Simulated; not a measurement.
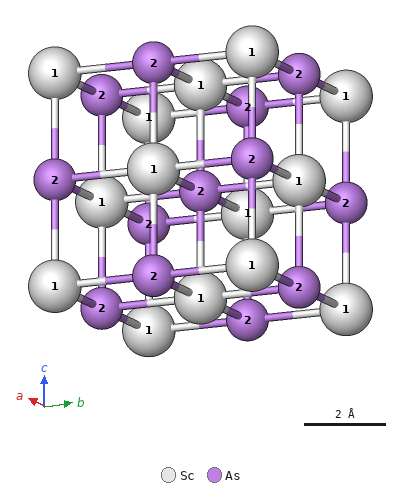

The structure as given in the input (ball-and-stick view of the cell 4 times as large as that of the calculation, set on its symmetry axes, seen at an oblique angle; atoms are numbered from 1 in the order of the input).

**Run report: ScAs, single-point calculation**

ScAs (2 atoms in the cell), computed with DFT, PBEsol, all-electron LAPW.

The structure derives from an entry of the Crystallography Open Database. The run did not end well. Figures and captions count atoms from 1; the log counts them from 0 in places.

**The input**
```yaml
crystal:
  lattice:
    - [0.0, 2.70521125115, 2.70521125115]
    - [2.70521125115, 0.0, 2.70521125115]
    - [2.70521125115, 2.70521125115, 0.0]
  atoms:
    - { symbol: Sc, position: [0.0, 0.0, 0.0] }
    - { symbol: As, position: [0.5, 0.5, 0.5] }
  symmetry: { detect: false }
kpoints:
  mp_grid: { grid: [12, 12, 12] }
scf:
  occupations: { method: fermi_dirac, width: 0.08 }
hamiltonian:
  xc: pbesol
  pseudopotentials: { kind: all_electron, lapw: { basis_error: 0.001 } }
output:
  forces: true
  stress: true
  eigenvalues: true
  eigenstates:
    nscf_kmesh: { grid: [16, 16, 16] }
    de_dk: true
    e_range: [-14, 14]
  optics:
    e_range: [0, 30]
    de: 0.2
    sigma: 0.2
    bands: { spectra_wanted_up_to: 30 }
    nscf_kmesh: { grid: [16, 16, 16] }
    drude_damping: 0.1
checkpoint:
  write: ck
  write_wavefunctions: false
basis:
  xc_grid: 4
```

Command:
```bash
dft run input.yaml --threads 1 --pin off --max-ram 3072MiB --backend cpu --events-out ev --progress --plain --runs-dir out
```

**Log**
```
LAPW: plane waves up to 7.921 Å⁻¹, error target 1.0e-3 eV per atom; small_component_spin mean_spin; Sc in spheres of 1.358 Å, 11 of its electrons in bands, Dirac shells []; As in spheres of 1.347 Å, 23 of its electrons in bands, Dirac shells [] (how accurate: hamiltonian.pseudopotentials.lapw.basis_error, Limitations)
Engine: dft, aarch64-unknown-linux-gnu
Pseudopotentials: kind: all_electron
Pseudopotential: Sc, LAPW, valence charge 11, lapw/all_electron/scalar/gaussian/Sc, Koelling and Harmon's equation, gaussian nucleus
Pseudopotential: As, LAPW, valence charge 23, lapw/all_electron/scalar/gaussian/As, Koelling and Harmon's equation, gaussian nucleus
Functional definition: PBEsol
  exchange = pbesol_x
  correlation = pbesol_c
Crystal: 2 atoms, lattice volume = 39.594 Å³
Basis set: ecut = 239.06615377672588 eV, 331 PW (Γ), exchange–correlation at level 4
Bands: 21, of which v1, the nominal top of the filled ones, is band 17 counted from 1 (16 counted from 0)
Symmetry: 1 space group operations
k-points: 868 of 1728 (time reversal used)
Non-local potential: Sc, projectors of the file, none
Non-local potential: As, projectors of the file, none
Initial density: superposition of atomic densities (chi_scale 0.1, normalization cell, long waves kept (reshape's long-wave potential 0.00 eV rms))
Initial wavefunctions: plane waves of lowest kinetic energy (no species holds an atomic orbital)
Functional: x = pbesol(κ = 0.804, μ = 0.12345679012345678), c = pbesol(β = 0.046)
iter 1 solved again at ethr=2.02e-3 eV; its pass at ethr=1.00e-1 eV (dr2=6.86e-1 eV) is discarded
SCF iter   1: F=—  HF=-82255.027556 eV  |F-HF|=—  |Δ(HF+E_count)|=         —  Δρ=3.14e-2  dr2=6.87e-1  ethr=2.02e-3  ⟨swp⟩=2.0  Hψ=120113  notcnv=0
preconditioner: auto → Kerker (q_TF=auto, 2.660 Å⁻¹)  [metal: Δε(μ)=0.123 eV  Ē_g=7.624 eV  σ=0.080 eV  W_gap=0.36  n_scr=14 (ndim 8)  ℏωp=16.7 eV  f_vac=0.000  D(μ)=0.22/eV (n_scr^D=0)]
SCF iter   2: F=—  HF=-82254.807036 eV  |F-HF|=—  |Δ(HF+E_count)|=   2.21e-1  Δρ=1.39e-2  dr2=1.20e-1  ethr=2.02e-3  ⟨swp⟩=2.1  Hψ=58538  notcnv=0
SCF iter   3: F=—  HF=-82254.806857 eV  |F-HF|=—  |Δ(HF+E_count)|=   1.78e-4  Δρ=1.10e-2  dr2=8.73e-2  ethr=3.52e-4  ⟨swp⟩=2.0  Hψ=54908  notcnv=0
iter 4 solved again at ethr=3.74e-6 eV; its pass at ethr=2.57e-4 eV (dr2=1.27e-3 eV) is discarded
SCF iter   4: F=—  HF=-82254.802485 eV  |F-HF|=—  |Δ(HF+E_count)|=         —  Δρ=2.11e-3  dr2=1.27e-3  ethr=3.74e-6  ⟨swp⟩=2.0  Hψ=92776  notcnv=0
the basis was enlarged: its passes take 72.1 KiB over the memory plan, 1 of 1 planned eigensolver slots
SCF iter   5: F=—  HF=-82254.800522 eV  |F-HF|=—  |Δ(HF+E_count)|=   1.96e-3  Δρ=8.52e-4  dr2=3.64e-4  ethr=3.74e-6  ⟨swp⟩=3.0  Hψ=56422  notcnv=0
SCF iter   6: F=—  HF=-82254.799381 eV  |F-HF|=—  |Δ(HF+E_count)|=   1.14e-3  Δρ=4.70e-4  dr2=1.37e-4  ethr=1.07e-6  ⟨swp⟩=2.2  Hψ=54711  notcnv=0
SCF iter   7: F=—  HF=-82254.799359 eV  |F-HF|=—  |Δ(HF+E_count)|=   2.14e-5  Δρ=1.34e-4  dr2=7.63e-6  ethr=4.02e-7  ⟨swp⟩=2.1  Hψ=54412  notcnv=0
SCF iter   8: F=—  HF=-82254.799355 eV  |F-HF|=—  |Δ(HF+E_count)|=   4.32e-6  Δρ=2.47e-5  dr2=1.85e-7  ethr=2.24e-8  ⟨swp⟩=2.1  Hψ=54484  notcnv=0
SCF iter   9: F=—  HF=-82254.799355 eV  |F-HF|=—  |Δ(HF+E_count)|=   1.61e-8  Δρ=5.02e-6  dr2=7.51e-9  ethr=5.45e-10  ⟨swp⟩=2.4  Hψ=55034  notcnv=0
SCF iter  10: F=—  HF=-82254.799355 eV  |F-HF|=—  |Δ(HF+E_count)|=   1.25e-9  Δρ=1.45e-6  dr2=7.47e-10  ethr=2.21e-11  ⟨swp⟩=2.0  Hψ=54344  notcnv=0
SCF iter  11: F=—  HF=-82254.799355 eV  |F-HF|=—  |Δ(HF+E_count)|=  4.37e-11  Δρ=4.52e-7  dr2=9.87e-11  ethr=2.48e-12 (applied; sched 2.20e-12)  ⟨swp⟩=2.2  Hψ=54508  notcnv=0
SCF iter  12: F=-82254.799355 eV  HF=-82254.799355 eV  |F-HF|=0.00e0  |Δ(HF+E_count)|=  1.31e-10  Δρ=9.79e-8  dr2=7.39e-12  ethr=2.48e-12 (applied; sched 1.00e-12)  ⟨swp⟩=2.0  Hψ=54344  notcnv=0
SCF 1 converged in 12 iterations: F = -82254.799355 eV  dr2 = 7.39e-12
```

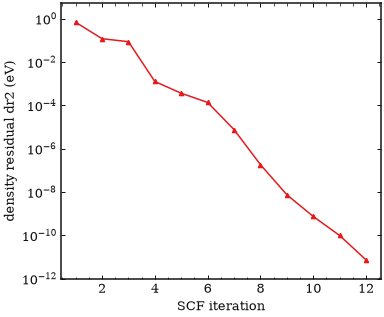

Convergence of the self-consistent field: density residual dr2 against the SCF iteration. The run ended after 12 iterations.

```
NSCF: frozen V_eff on 2052 k-points
```

**What the run reported**

| quantity | value |
| --- | --- |
| outcome | stopped at the time limit |
| space group (tolerance 0.01 Å) | Fm-3m (225) |
| hardware | 1 thread of Arm Neoverse V2, 112 GiB of memory available, shared host |
| wall time | 8.5 min |
| peak memory | 1.6 GiB |

**Diagnosis**

Settings chosen away from the usual ones: basis.xc_grid = 4, crystal.symmetry = {"detect": false}. The run was cut off by its time limit, so the output is incomplete.
